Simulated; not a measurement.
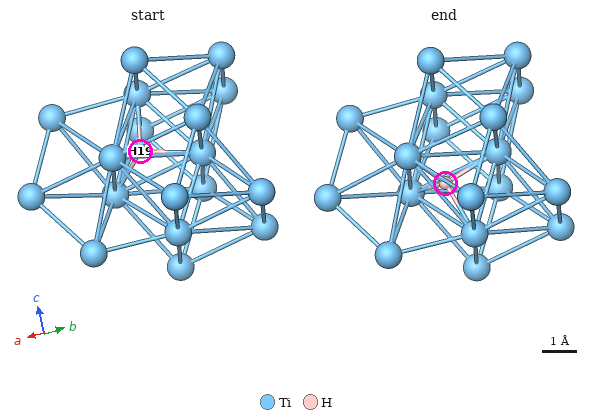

The two relaxed end points of a path for a defect cell of composition Ti₁₈H (19 atoms in the cell). The picture is a ball-and-stick view of the atoms within 4.1 Å of the middle of the path, seen from a free direction. The moving atom is ringed, with any periodic copies. Bonds to atoms that aren't drawn are left out.

Level of theory: DFT PBE, scalar-relativistic, plane waves, PAW.

The input:
```yaml
crystal:
  lattice:
    - [2.2897681504, -3.9659947741, 5.6643452958]
    - [2.2897681504, 3.9659947741, 5.6643452958]
    - [-4.5795363009, 0.0, 5.6643452958]
  atoms:
    - { symbol: Ti, position: [0.3346627338, 0.3335520537, 0.3335555964] }
    - { symbol: Ti, position: [0.49876108, 0.5001415341, 0.5001497262] }
    - { symbol: Ti, position: [0.6650177574, 0.6672780757, 0.6673119845] }
    - { symbol: Ti, position: [0.832545672, 0.832804604, 0.8328309931] }
    - { symbol: Ti, position: [1.0047530909, -0.0079105676, -0.0079281546] }
    - { symbol: Ti, position: [0.1780947407, 0.1661323013, 0.1661670258] }
    - { symbol: Ti, position: [0.7451192553, 0.4249525928, 0.080241713] }
    - { symbol: Ti, position: [0.9167710306, 0.5844417385, 0.2493002502] }
    - { symbol: Ti, position: [0.0834819523, 0.7469977924, 0.4184338185] }
    - { symbol: Ti, position: [0.249895636, 0.9165251326, 0.5818216237] }
    - { symbol: Ti, position: [0.4099861218, 0.0860491856, 0.7538625799] }
    - { symbol: Ti, position: [0.5836587728, 0.2508236581, 0.9157966727] }
    - { symbol: Ti, position: [0.083468688, 0.4184222936, 0.7469686506] }
    - { symbol: Ti, position: [0.2498902192, 0.5817780102, 0.9165169405] }
    - { symbol: Ti, position: [0.4099917276, 0.7538300144, 0.0860249622] }
    - { symbol: Ti, position: [0.5836689839, 0.9157806241, 0.2508007963] }
    - { symbol: Ti, position: [0.7450464499, 0.080249346, 0.4249793168] }
    - { symbol: Ti, position: [0.916787397, 0.2492506632, 0.5844285112] }
    - { symbol: H, position: [0.9277808979, 0.1608715737, 0.160963835] }
basis:
  ecutwfc: 420
  xc_grid: 2
kpoints:
  mp_grid: { grid: [4, 4, 4], shift: [0.5, 0.5, 0.5] }
hamiltonian:
  xc: pbe
scf:
  occupations: { method: gaussian, width: 0.1 }
output:
  forces: true
neb:
  images: 5
  f_tol: 0.05
  max_iterations: 70
  order_check: false
  final_atoms:
    - { symbol: Ti, position: [0.3338356735, 0.3341209947, 0.3338620626] }
    - { symbol: Ti, position: [0.4993546822, 0.5016489093, 0.499388591] }
    - { symbol: Ti, position: [0.6665169405, 0.6679055866, 0.6665251326] }
    - { symbol: Ti, position: [0.8331110703, 0.8320039328, 0.8331146129] }
    - { symbol: Ti, position: [1.0004996409, -0.011428074, 0.0005343654] }
    - { symbol: Ti, position: [0.1745948213, 0.1619135758, 0.1745772342] }
    - { symbol: Ti, position: [0.7416873499, 0.4216202167, 0.0864173207] }
    - { symbol: Ti, position: [0.9158658703, 0.5829976828, 0.2508860426] }
    - { symbol: Ti, position: [0.0806417044, 0.756674939, 0.4128366522] }
    - { symbol: Ti, position: [0.2501497262, 0.9167764474, 0.5848886564] }
    - { symbol: Ti, position: [0.4196980161, 0.0831979787, 0.7482443731] }
    - { symbol: Ti, position: [0.5822381555, 0.2498792696, 0.9174160034] }
    - { symbol: Ti, position: [0.0864249536, 0.4215474114, 0.7417140739] }
    - { symbol: Ti, position: [0.250869994, 0.5830078938, 0.9158430086] }
    - { symbol: Ti, position: [0.4128040867, 0.7566805449, 0.0806174811] }
    - { symbol: Ti, position: [0.584845043, 0.9167710306, 0.2501415341] }
    - { symbol: Ti, position: [0.7482328482, 0.0831847144, 0.4196688742] }
    - { symbol: Ti, position: [0.9173664165, 0.249895636, 0.5822249282] }
    - { symbol: H, position: [1.0057028316, 0.2388857687, 0.005795093] }
```

Command:
```bash
dft run input.yaml --threads 4 --pin off --max-ram 8192MiB --backend cpu --events-out ev --progress --plain --runs-dir out
```

### Predict the minimum-energy path and its barrier.

The two ends have the same energy, and the highest point, image 3, lies 0.091 eV above the start. The H atom travels furthest, 1.07 Å from end to end, along [1 1 −2], on a path that bends up to 0.08 Å away from the straight line. At the highest image its nearest neighbour (Ti) is 1.80 Å away, against 1.86 Å at the start, and the surrounding atoms stand up to 0.11 Å off the mean of their end positions. The band is converged.

Energies of the converged images:

```tsv
image	path (Å)	E (eV)
0	0.00	0.000
1	0.19	0.019
2	0.39	0.065
3	0.58	0.091
4	0.78	0.065
5	0.97	0.020
6	1.17	0.000
```

The geometry at the top of the path:

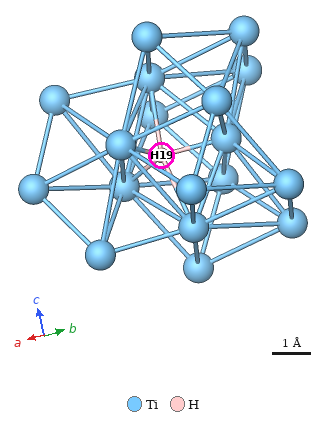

Limits of the set-up: the periodic images lie only 7.3 Å apart, so the values are limited by the cell's size.

Cost: 8.8 min on 4 threads of Intel(R) Xeon(R) 6975P-C (Granite Rapids), on a shared host, peak memory 5.1 GiB.
